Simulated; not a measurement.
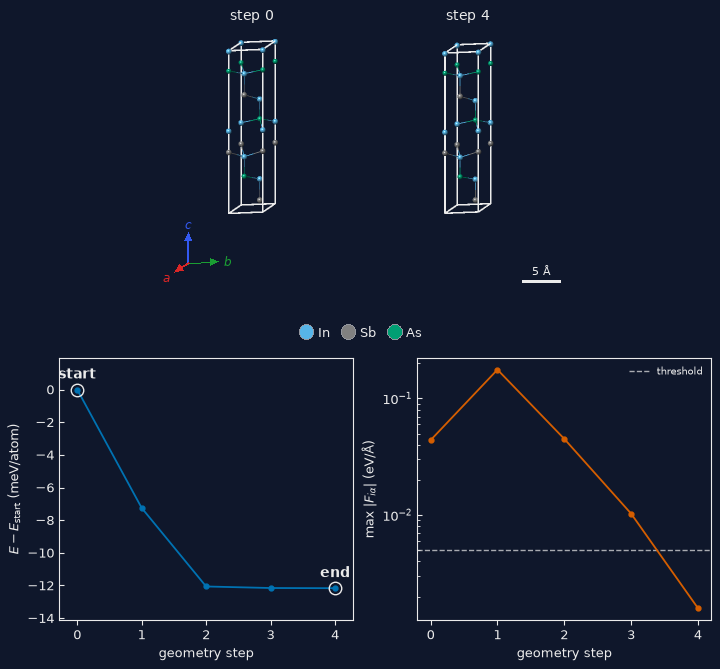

First and last geometry of a relaxation of crystalline In2SbAs (set up in R3m), with the history of the run. Style: ball-and-stick. Shown: the conventional cell (3 times the calculation's cell), slightly off an axis. Lengths and directions refer to the drawn axes.

All numbers below come from an electronic-structure code, DFT PBEsol, scalar-relativistic, plane waves, PAW.

Input file:
```yaml
crystal:
  lattice:
    - [2.2698330372, 1.3104887151, 7.4013705548]
    - [-2.2698330372, 1.3104887151, 7.4013705548]
    - [0.0, -2.6209774301, 7.4013705548]
  atoms:
    - { symbol: In, position: [0.995089, 0.995089, 0.995089] }
    - { symbol: In, position: [0.504867, 0.504867, 0.504867] }
    - { symbol: Sb, position: [0.375309, 0.375309, 0.375309] }
    - { symbol: As, position: [0.874735, 0.874735, 0.874735] }
basis:
  ecutwfc: 420
kpoints:
  mp_grid: { grid: [12, 12, 12] }
hamiltonian:
  xc: pbesol
scf:
  occupations: { method: gaussian, width: 0.1 }
output:
  forces: true
  stress: true
  eigenvalues: true
relax:
  adjacent_minimum: "off"
  f_tol: 0.005
  max_steps: 80
  cell: { stress_tol: 0.05 }
```

Run as
```bash
dft run input.yaml --threads 1 --pin off --max-ram 2560MiB --backend cpu --events-out ev --progress --plain --runs-dir out
```

Q: Read the history and describe the run.

A: The run was cut off at its time limit before it had confirmed the relaxation, so the last structure need not be the relaxed one. Over 4 geometry steps the energy falls by 12.2 meV per atom. Largest force component: 0.044 eV/Å at the start, 0.0016 eV/Å at the end. The pressure goes from −2.18 to 0.00 GPa. The largest move relative to the cell is that of Sb3, 0.008 Å along +c. By element the largest moves are Sb 0.008 Å, In 0.004 Å, As 0.004 Å. The volume changes by −5.0 %, with a = b 4.540 → 4.458 Å (−1.8 %), c 22.204 → 21.872 Å (−1.5 %). Some distances before and after: In2–Sb3 2.877 → 2.821 Å, In2–As4 2.744 → 2.695 Å, In1–Sb3 2.820 → 2.774 Å, In1–As4 2.672 → 2.635 Å. The space group stays R3m (No. 160). Cost: 7.7 min on 1 thread of Arm Neoverse V2, on a shared host, peak memory 0.86 GiB.
